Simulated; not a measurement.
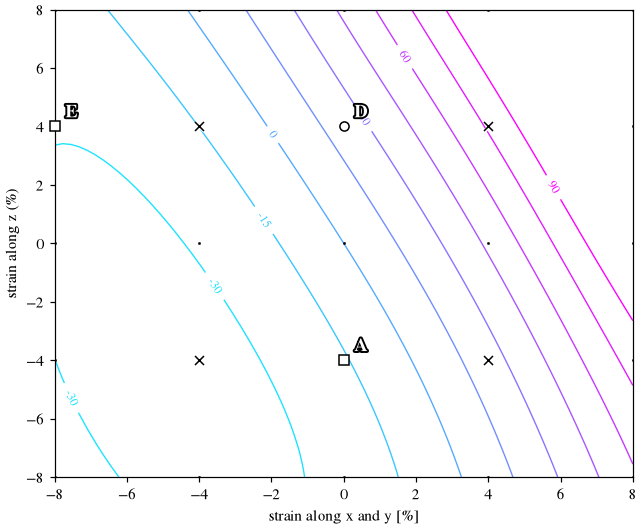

Ba (Im-3m, No. 229; 1 atom in the cell). The cell is strained homogeneously, by one strain along x and y and another along z, with fractional coordinates fixed (x, y and z along the cube axes). Coordinates scanned: (1) strain along x and y; (2) strain along z. Grid: 5 × 5 points. At 4 points there is no value. All energies are given in meV/atom relative to the unstrained cell. The reference cell is the one listed in the database, not relaxed at this level. The calculation used an electronic-structure code, DFT LDA, scalar-relativistic, plane waves, PAW. Settings: cutoff 420 eV, k-mesh 14×14×14, gaussian smearing 0.15 eV, no spin polarisation.

The picture shows contour lines labelled in meV/atom (none above 90), crosses at grid points without a value, dots at the grid points, lettered points. Between grid points the surface is interpolated.

> Is D the lowest point of the computed grid?

No. D lies 57 meV/atom above the lowest grid point, which is at strain along x and y = −4 %, strain along z = −8 %.

> What kind of point is each of A, D: minimum, saddle, maximum or slope?

A: on a slope; D: on a slope. (In these two coordinates alone; a stationary point may lie a little off the grid point.)

> Rank the lettered points by energy, lowest first.

E (−29 meV/atom), A (−16 meV/atom), D (22 meV/atom).
